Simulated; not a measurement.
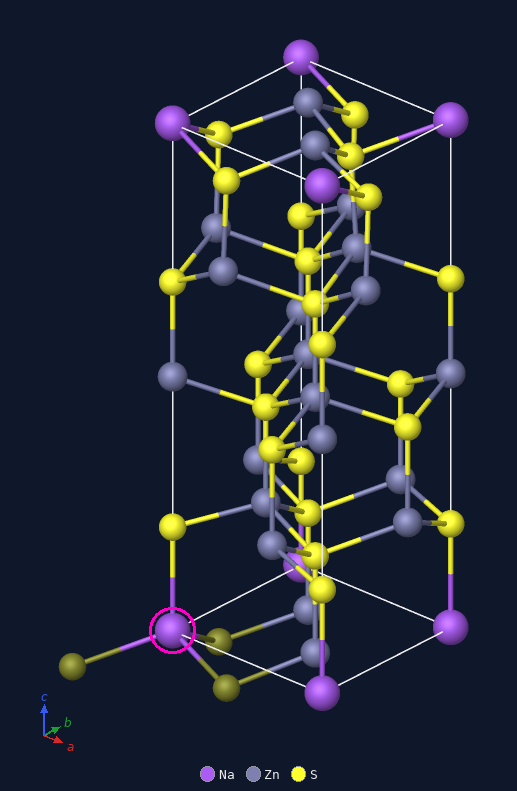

The structure above is drawn in ball-and-stick style and viewed slightly off an axis. The frame is the conventional unit cell; atoms at its boundary are shown with their periodic copies. The neighbours of the ringed atom that lie outside the box are added in fainter colours.

Cell constants: a = 6.621 Å, b = 6.621 Å, c = 12.520 Å, α = 90.00°, β = 90.00°, γ = 120.00°.

The composition is NaZn11S12.

**Give the coordination environment of Zn.**

Four S in a tetrahedral arrangement at about 2.3 to 2.4 Å.

**What element is marked by the ring, and how is it coordinated?**

It is the only sodium atom in the cell, bonded to four S in a tetrahedral arrangement at about 2.5 Å.

**In how many dimensions do the bonds extend?**

The bonds build a three-dimensional framework.

The structure comes from a structure as deposited in the Crystallography Open Database, repeated into a supercell with a point defect put in. The atoms were relaxed in a fixed cell with DFT, PBE, plane-wave PAW, scalar-relativistic.

Run time: the run behind this (24 atoms in its input) needed 1.7 min of wall time on one thread of Intel Xeon Platinum 8259CL (Skylake/Cascade Lake), with a peak memory of 1 GiB. The host was shared with other jobs. The program was a development build.
